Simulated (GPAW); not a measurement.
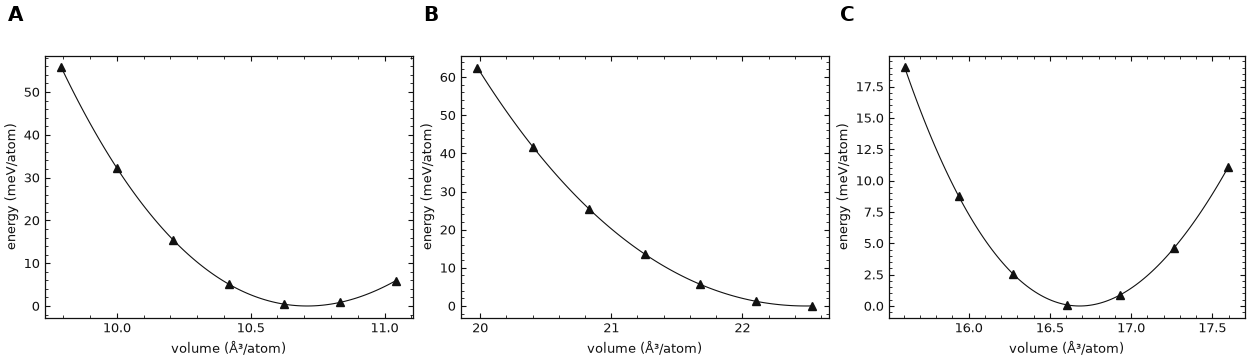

Each panel shows the energy against volume for one of these solids: Al, Fm-3m (No. 225); AlN, F-43m (No. 216); BeTe, F-43m (No. 216).

Computed with GPAW 26.7.0: PAW DFT in plane waves, on a grid or in atomic orbitals, no spin polarisation; energies at scaled volumes of the given cell, shape and fractions fixed, counted from the fit's minimum, third-order Birch-Murnaghan fit. Level: vdW-DF-cx.

Question: Match the panels to the solids.

Answer: A is AlN (energy from 0.43 meV/atom to 55.73 meV/atom, V0 10.71 Å³/atom, B0 195 GPa); B is BeTe (energy from 0.02 meV/atom to 62.50 meV/atom, V0 22.49 Å³/atom, B0 59 GPa); C is Al (energy from 0.09 meV/atom to 19.02 meV/atom, V0 16.68 Å³/atom, B0 77.8 GPa).

For BeTe, limits of the calculation: the fit and the printed pressures may not fully agree, or the minimum may lie near the end of the range.

Timing: 3 timed runs behind this (vdW-DF-cx equation of state) took 15 to 65 s of wall time each, on one thread of various AMD EPYC and Intel Xeon processors. The hosts were shared with other jobs.
